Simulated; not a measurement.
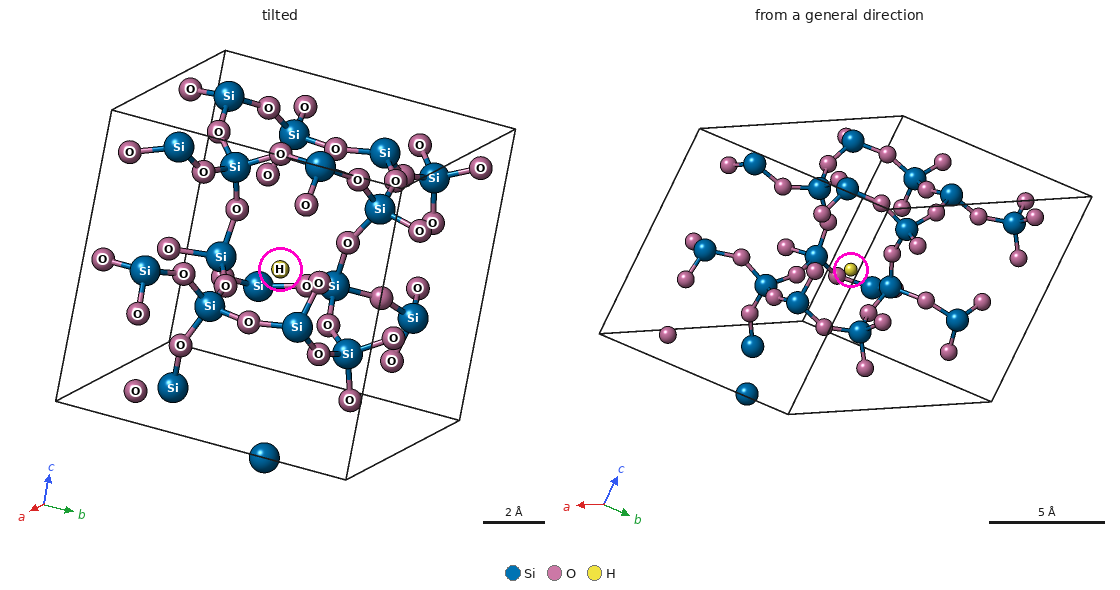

Ball-and-stick representation of a periodic structure, projected slightly off an axis and from a general direction. The supercell is drawn as a box. The host is SiO2, in a cell of 48 sites, and the cell carries a charge of -1. A ring marks the defect's site.

Where does the cell differ from the host, and how?

Answer. An interstitial hydrogen atom. It has no bonds drawn to it.

The atoms were relaxed in the host's cell with DFT PBE, scalar-relativistic, plane waves, PAW.

Time and hardware: the PBE relaxation behind this took 4.6 min of wall time on 4 threads of Intel Xeon Platinum 8375C (Ice Lake). Shared machine; development build.
